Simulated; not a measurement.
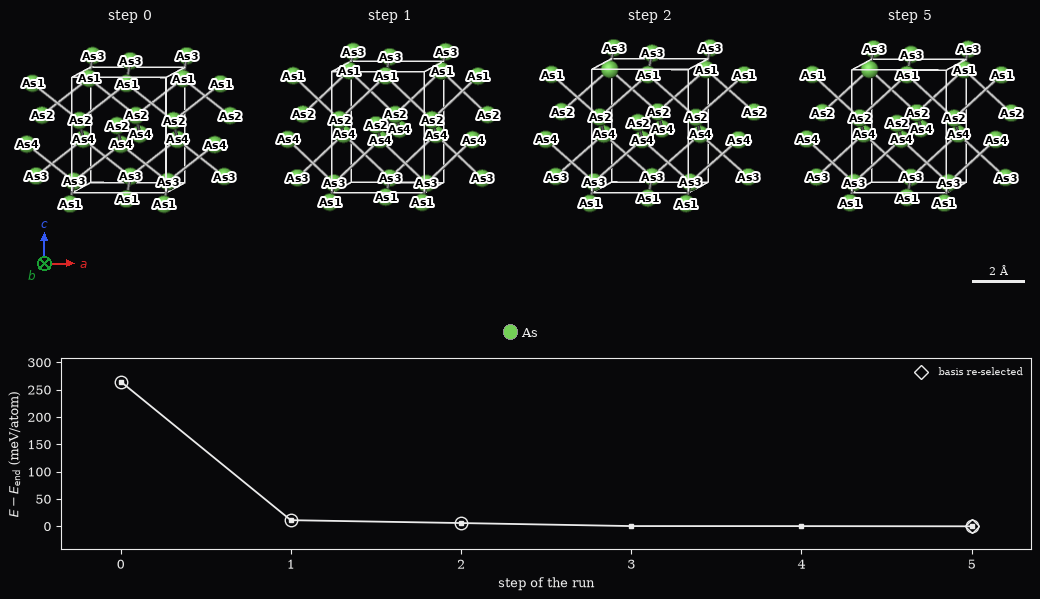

Frames of a relaxation of a crystal of As (set up in Cmce), marked on the history of the run. The picture is a ball-and-stick view of the conventional cell (2 times the calculation's cell), seen from a free direction. Lengths and directions refer to the drawn axes.

Phase: black arsenic (Cmce).

Level of theory: DFT, r2SCAN, plane waves (500 eV) with PAW, scalar-relativistic. Set-up: plane-wave cutoff 500 eV; k-point mesh 9 × 9 × 7; occupations fermi dirac; smearing width 0.1 eV; no spin polarisation; cell and atoms relaxed; force threshold 0.01 eV/Å; at most 60 steps.

Question: What happens along the run?

Answer: The largest moves relative to the cell, 0.11 Å, are those of As1, As2, As3 and As4. As1 goes along [0 −1 3]. Cell: a 3.630 → 3.648 Å (+0.5 %), b 10.960 → 11.401 Å (+4.0 %), c 4.450 → 4.735 Å (+6.4 %). Volume +11.2 %. Among the contacts that change: As1–As3 2.293 → 2.477 Å, As1–As2 2.307 → 2.474 Å. Among the angles between lasting bonds that change: As2–As1–As2 103.8° → 95.0°. The space group stays Cmce (No. 64). The energy falls by 265 meV per atom in 4 accepted moves (5 points after the start). The largest force component goes from 2.1 to 0.0067 eV/Å. The pressure goes from 15.97 to 0.02 GPa. The SCF was repeated once at an unchanged geometry on a basis and grid sized afresh for the cell, which shifted the energy by 0.3 meV per atom at most. Cost: 4.3 min on 1 thread of Intel(R) Xeon(R) Platinum 8259CL CPU @ 2.50GHz (Skylake/Cascade Lake) (shared host), peak memory 1.1 GiB. Energy changes below include the shifts from bases selected anew. From step 0 to 1: As atoms move most (0.13 Å), volume +4.9 %, energy −254 meV per atom. From step 1 to 2: As atoms move most (0.05 Å), volume +9.4 %, energy −5.2 meV per atom. From step 2 to 5: As atoms move most (0.03 Å), volume −3.0 %, energy −6.0 meV per atom.
